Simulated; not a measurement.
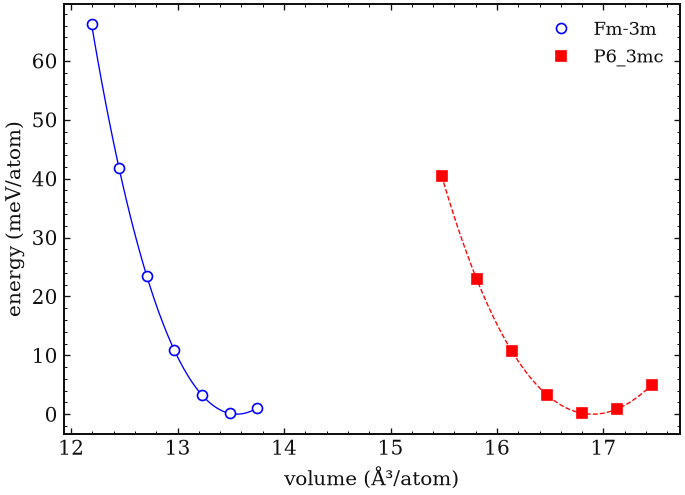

Calculation: plane-wave DFT, no spin polarisation; energies at scaled volumes of the given cell, shape and fractions fixed, counted from the fit's minimum, third-order Birch-Murnaghan fit. Level: PBE.

- occupations: Fermi–Dirac
- smearing width: 0.05 eV

Figure. Energy against volume, with one curve for each structure, for CdO. Each energy curve has its own zero, so the curves don't rank the structures.

Settings that differ: Fm-3m: density cutoff 13600 eV, wave cutoff 1360 eV, k mesh 10×10×10, potentials SSSP-precision-PAW; P6_3mc: density cutoff 1680 eV, wave cutoff 420 eV, k mesh 8×8×5, potentials built-in PAW.

The fitted equilibrium volumes, smallest first, are Fm-3m 13.556, P6_3mc 16.897 Å³/atom. The fitted bulk moduli, smallest first, are P6_3mc 92.6, Fm-3m 125.8 GPa.

Timing: of two timed runs behind this (PBE equation of state; inputs of 2 to 4 atoms), the shorter needed 27 s of wall time and the longer 30 s, on 1 to 2 threads of Arm Neoverse V1 or Intel Xeon at 2.3 GHz. The hosts were shared, and the program was a development build.
